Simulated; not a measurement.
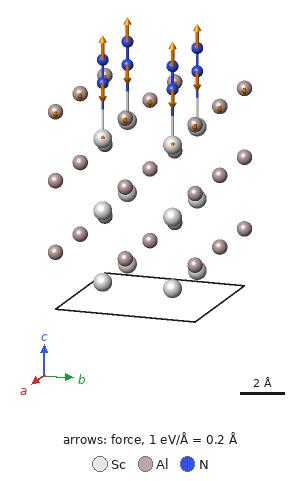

Starting geometry of a slab of composition Sc$_{3}$Al$_{3}$N$_{2}$ (cut from the Pm-3m phase) with the computed forces as orange arrows. The picture is a ball-and-stick view of the 2 × 2 repeat of the cell, outlined in the plane, without the vacuum, seen slightly off an axis.

Case: N2 put at a top Sc site. The slab is the (1 0 0) face of ScAl with N2 on it. 3 atoms are held fixed.

All numbers below come from DFT PBE, scalar-relativistic, plane waves, PAW.

Input
```yaml
crystal:
  lattice:
    - [3.3790994137, 0.0, 0.0]
    - [0.0, 3.3790994137, 0.0]
    - [0.0, 0.0, 28.5477485342]
  atoms:
    - { symbol: Sc, position: [0.5, 0.5, 0.2977467729] }
    - { symbol: Al, position: [0.0, 0.0, 0.3569300639] }
    - { symbol: Sc, position: [0.5, 0.5, 0.4161133548] }
    - { symbol: Al, position: [0.0, 0.0, 0.4756156429] }
    - { symbol: Sc, position: [0.5, 0.5, 0.5354895889] }
    - { symbol: Al, position: [0.0, 0.0, 0.5897022634] }
    - { symbol: "N", position: [0.5, 0.5, 0.6275336181] }
    - { symbol: "N", position: [0.5, 0.5, 0.6660655534] }
basis:
  ecutwfc: 420
kpoints:
  mp_grid: { grid: [9, 9, 1] }
hamiltonian:
  xc: pbe
scf:
  occupations: { method: gaussian, width: 0.1 }
output:
  forces: true
  eigenvalues: true
  write_density: true
  write_potential: true
  elf: true
  volumetric_format: npy
relax:
  adjacent_minimum: "off"
  f_tol: 0.03
  max_steps: 70
  constraints: [{ sites: [0, 1, 2] }]
efield:
  axis: 3
  dipole_correction: true
  ramp_width: 0.04
```

Command:
```bash
dft run input.yaml --threads 1 --pin off --max-ram 2560MiB --backend cpu --events-out ev --progress --plain --runs-dir out
```

What follows when this structure is relaxed?

It isn't relaxed: the largest force vector, on N8, is 5.77 eV/Å. The final displacements have little in common with the starting forces (cosine between the two patterns 0.09). The largest moves, 3.30 Å, are those of N7 and N8. N8 goes along the normal (+c). By element the largest moves are N 3.30 Å, Al 0.01 Å, Sc 0.01 Å. The lattice vectors keep their values. Near-neighbour distances that change, for instance: Sc5–N7 2.628 → 5.920 Å. Bonds break: Sc5–N7 (2.63 → 5.92 Å). After 19 geometry steps the energy has fallen by 1.198 eV per cell of the calculation. Largest force component: 5.8 eV/Å at the start, 0.00083 eV/Å at the end. Cost: 3.1 min on 1 thread of Intel(R) Xeon(R) 6975P-C (Granite Rapids), on a shared host, peak memory 0.55 GiB.

Limits of the set-up: the periodic images lie only 3.4 Å apart, so the values are limited by the cell's size.
